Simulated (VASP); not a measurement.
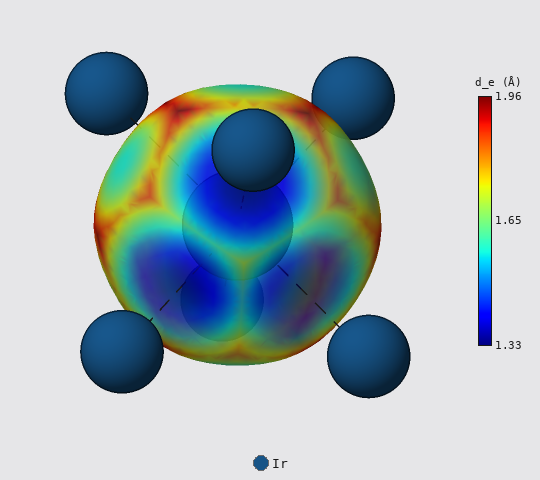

Hirshfeld surface computed for one Ir atom in ZrIr$_{2}$ in space group Fd-3m, coloured by d_e. Dashed lines lead to the closest neighbours outside.

The surface is where the fragment's share of the procrystal density (the sum of the densities of spherically averaged neutral Hartree-Fock atoms) equals one half. d_i and d_e are the distances from the surface to the nearest nucleus inside and outside. From Rb on the atoms have core potentials, so only their outer electrons count.

Origin of the cell: an entry of the Crystallography Open Database, as set up for an electronic-structure calculation.

```cif
data_structure
_symmetry_space_group_name_H-M 'Fd-3m:1'
_symmetry_Int_Tables_number 227
_cell_length_a 7.3590
_cell_length_b 7.3590
_cell_length_c 7.3590
_cell_angle_alpha 90.000
_cell_angle_beta 90.000
_cell_angle_gamma 90.000
_cell_volume 398.53
loop_
_atom_site_label
_atom_site_type_symbol
_atom_site_symmetry_multiplicity
_atom_site_Wyckoff_symbol
_atom_site_fract_x
_atom_site_fract_y
_atom_site_fract_z
_atom_site_occupancy
Ir1 Ir 16 d 0.37500 0.12500 0.87500 1
Zr1 Zr 8 a 0.25000 0.75000 0.75000 1
```

Question: What is the shortest distance from the fragment to an atom outside it?

Answer: Ir–Ir, 2.60 Å.

Question: How is the surface shared among contacts (nearest atom inside ··· nearest atom outside)?

Answer: Ir···Ir 63 %, Ir···Zr 37 %. The surface faces 12 neighbours with more than 2 % of its area each: 6 Ir + 6 Zr.

Question: Give the size and shape of the surface.

Answer: It encloses about 11.9 Å³, has an area of about 25 Å² and a globularity of 1.00 (1 for a sphere).

Time and hardware: the PBE single point behind this (6 atoms in its input) needed 1.7 min of wall time on one MPI rank of Intel Xeon Platinum 8559C (Emerald Rapids). The command was `mpirun -np 1 vasp_std > vasp.out`. The host was shared, so the time is rough.
